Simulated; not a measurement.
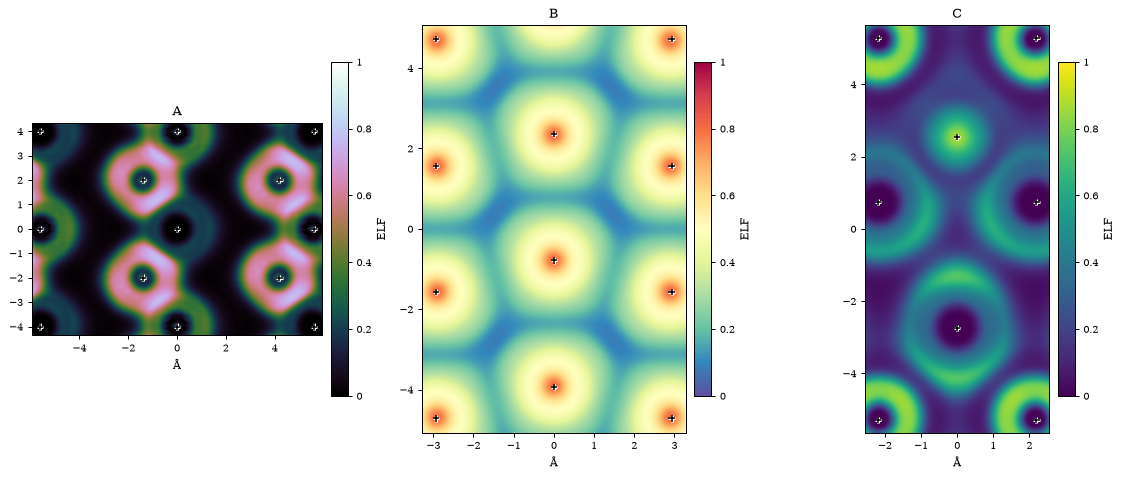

The electron localisation function of 3 systems, each on a plane through atoms (crosses mark nuclei in the plane).

Theory: DFT PBEsol, plane waves, PAW.

System 1: LaAgSb₂, the (010) plane of the conventional cell. Space group P4/nmm.

System 2: Hg, the (010) plane of the conventional cell. Space group I4₁/amd; a cell that goes back to a database of computed crystals (as listed there, or changed since), not necessarily the ambient phase; computed pressure about −3 GPa in this cell.

```cif
data_structure
_symmetry_space_group_name_H-M 'P 1'
_symmetry_Int_Tables_number 1
_cell_length_a 5.8595
_cell_length_b 5.8595
_cell_length_c 3.1451
_cell_angle_alpha 90.000
_cell_angle_beta 90.000
_cell_angle_gamma 90.000
_cell_volume 107.98
loop_
_atom_site_label
_atom_site_type_symbol
_atom_site_fract_x
_atom_site_fract_y
_atom_site_fract_z
_atom_site_occupancy
Hg1 Hg 0.00000 0.50000 0.25000 1
Hg2 Hg 0.50000 0.00000 0.75000 1
Hg3 Hg 0.00000 0.00000 0.00000 1
Hg4 Hg 0.50000 0.50000 0.50000 1
```

System 3: ZnGeAs₂, the (110) plane of the conventional cell. Space group I-42d.

```
Zn Ge As
1.0
     5.65802    0.00000    0.00000
     0.00000    5.65802    0.00000
     0.00000    0.00000   11.19725
Zn Ge As
4 4 8
Direct
  0.00000 0.00000 0.00000
  0.50000 0.50000 0.50000
  0.00000 0.50000 0.25000
  0.50000 0.00000 0.75000
  0.00000 0.00000 0.50000
  0.50000 0.50000 0.00000
  0.50000 0.00000 0.25000
  0.00000 0.50000 0.75000
  0.24884 0.25000 0.12500
  0.74884 0.75000 0.62500
  0.25116 0.25000 0.62500
  0.75116 0.75000 0.12500
  0.75000 0.25116 0.37500
  0.25000 0.75116 0.87500
  0.25000 0.74884 0.37500
  0.75000 0.24884 0.87500
```

Q: Match each panel to its system.

A: Panel A is system 3, ZnGeAs₂: the plane holds Zn, Ge and As. Zn–As (2.44 Å): the ELF peaks at about 0.75 between the atoms, as expected for localised, covalent bonding. Panel B is system 2, Hg: the plane holds Hg. Hg–Hg (3.03 Å): the ELF is about 0.20 at the midpoint; no localised pair shows between them. Panel C is system 1, LaAgSb₂: the plane holds La, Ag and Sb. Ag–Sb (2.84 Å): the ELF is about 0.35 at the midpoint (no localised pair shows between them).

Timing: 3 timed runs behind this (inputs of 2 to 8 atoms) needed 13 s to 2.1 min of wall time each, on one thread of AMD EPYC 9R45 (Zen 5) or Arm Neoverse V2. The hosts were shared, so the times are rough. The program was a development build.
